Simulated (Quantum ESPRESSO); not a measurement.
**Ni: 7 runs along one coordinate**

System: Ni (Im-3m, 1 atom in the cell).
Method: Kohn-Sham DFT of a periodic cell, PBE, SSSP 1.3 efficiency PBE, spin-polarised (Quantum ESPRESSO 7.5).

The 7 runs differ only in the geometry, by an even scaling of the cell at fixed fractional positions. The structure derives from a Materials Project entry.

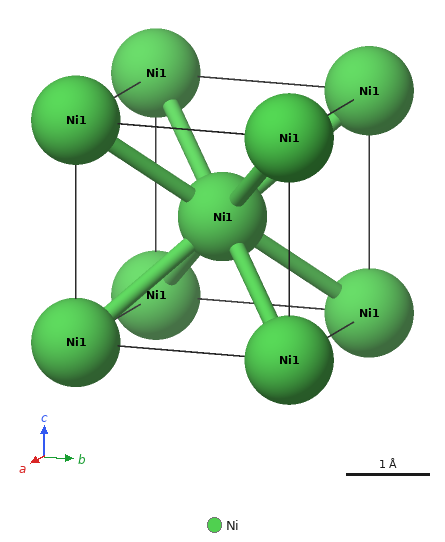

Figure 1. The structure of run 4 (ball-and-stick view of the cell 2 times as large as that of the calculation, set on its symmetry axes, seen slightly off an axis; atoms are numbered from 1 in the order of the input).

### Input of run 4
```
&CONTROL
  calculation = 'scf'
  prefix = 'pwscf'
  outdir = './tmp'
  pseudo_dir = './pseudo'
  tprnfor = .true.
  tstress = .true.
  disk_io = 'low'
/
&SYSTEM
  ibrav = 0
  nat = 1
  ntyp = 1
  ecutwfc = 55
  ecutrho = 440
  nbnd = 18
  occupations = 'smearing'
  smearing = 'fd'
  degauss = 0.00367493
  nspin = 2
  starting_magnetization(1) = 0.0556
/
&ELECTRONS
  conv_thr = 2d-10
  electron_maxstep = 120
  mixing_beta = 0.3
/
ATOMIC_SPECIES
Ni    58.6934 ni_pbe_v1.4.uspp.F.UPF
CELL_PARAMETERS angstrom
  -1.3837154700    1.3837154700    1.3837154700
   1.3837154700   -1.3837154700    1.3837154700
   1.3837154700    1.3837154700   -1.3837154700
ATOMIC_POSITIONS crystal
Ni     0.0000000000    0.0000000000    0.0000000000
K_POINTS automatic
13 13 13 0 0 0
```

### File pp_density.in of run 4
```
&INPUTPP
  prefix = 'pwscf'
  outdir = './tmp'
  filplot = 'density.dat'
  plot_num = 0
/
&PLOT
  nfile = 1
  filepp(1) = 'density.dat'
  iflag = 3
  output_format = 6
  fileout = 'density.cube'
/
```

### File pp_potential.in of run 4
```
&INPUTPP
  prefix = 'pwscf'
  outdir = './tmp'
  filplot = 'potential.dat'
  plot_num = 11
/
&PLOT
  nfile = 1
  filepp(1) = 'potential.dat'
  iflag = 3
  output_format = 6
  fileout = 'potential.cube'
/
```

### File pp_spin.in of run 4
```
&INPUTPP
  prefix = 'pwscf'
  outdir = './tmp'
  filplot = 'spin.dat'
  plot_num = 6
/
&PLOT
  nfile = 1
  filepp(1) = 'spin.dat'
  iflag = 3
  output_format = 6
  fileout = 'spin.cube'
/
```

Command:
```bash
OMP_NUM_THREADS=1 pw.x -in pw.in > pw.out
OMP_NUM_THREADS=1 pp.x -in pp_density.in > pp_density.out
OMP_NUM_THREADS=1 pp.x -in pp_potential.in > pp_potential.out
OMP_NUM_THREADS=1 pp.x -in pp_spin.in > pp_spin.out
```

Lattice vectors (Å) and fractional positions of run 4:
```
  -1.383715    1.383715    1.383715
   1.383715   -1.383715    1.383715
   1.383715    1.383715   -1.383715
Ni  0.000000  0.000000  0.000000
```

Run 5 has the same physical settings and fractional positions; its lattice vectors (Å) are:
```
  -1.392879    1.392879    1.392879
   1.392879   -1.392879    1.392879
   1.392879    1.392879   -1.392879
```

### Results, with one run withheld

```csv
run,volume per atom (Å³),"free energy per atom, from the lowest run given (meV)",pressure (GPa)
1,9.962,71.76,23.99
2,10.174,43.76,17.90
3,10.385,23.36,12.47
4,10.597,9.70,7.59
5,10.809,?,?
6,11.021,0.00,−0.58
7,11.233,2.71,−4.00
```

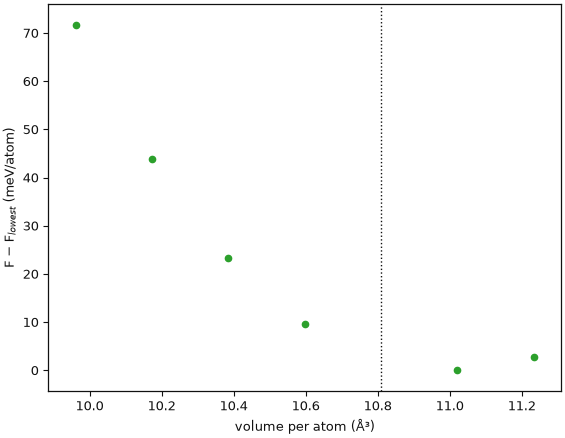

Figure 2. Free energy per atom of the runs given; the dotted line marks run 5.

What should run 5 give?

A cubic polynomial in V^(−2/3) (the Birch–Murnaghan form), fitted to the 6 runs given, misses them by at most 0.03 meV per atom. With x = V^(−2/3) − 0.20794 Å⁻², it reads F = 12.409 + 4303.5 x + 3.7598e+05 x² + 6.5796e+05 x³ (meV per atom). At run 5 it gives 2.12 meV per atom, and the run itself gives 2.16. The slope of the fit gives a pressure −dF/dV of 3.60 GPa there, and the run prints 3.31 GPa. The two needn't agree exactly: the fit is approximate, and the printed stress carries an error of its own. The fit has its minimum at 11.004 Å³ per atom, where V d²F/dV² gives 193 GPa: the bulk modulus at this level, since symmetry fixes the shape and the positions.

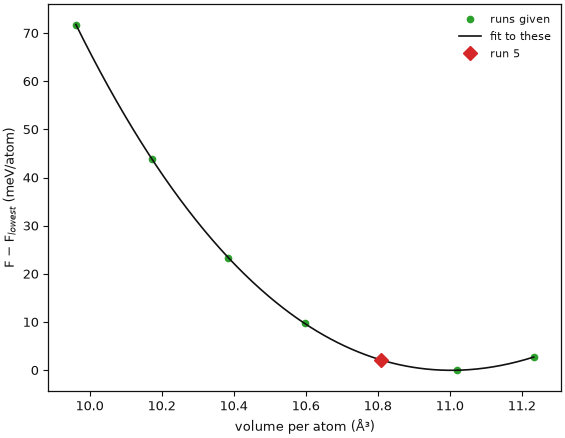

Figure 3. The fit and the withheld run.

### Some lines of the output (run 5)
```
[...]
     total energy              =    -343.26902536 Ry
     total energy              =    -343.27240188 Ry
     total energy              =    -343.27321253 Ry
     total energy              =    -343.27323217 Ry
     total energy              =    -343.27323077 Ry
     total energy              =    -343.27323201 Ry
     total energy              =    -343.27323205 Ry
     total energy              =    -343.27323207 Ry
     total energy              =    -343.27323208 Ry
     the Fermi energy is    17.9011 ev
!    total energy              =    -343.27323208 Ry
     The total energy is F=E-TS. E is the sum of the following terms:
     Computing stress (Cartesian axis) and pressure
          total   stress  (Ry/bohr**3)                   (kbar)     P=       33.08
```

Timing: 7 timed runs behind this (PBE single point) took 17 to 19 s of wall time each (median 18 s), on one thread of Intel Xeon 6975P-C (Granite Rapids). The hosts were shared with other jobs.
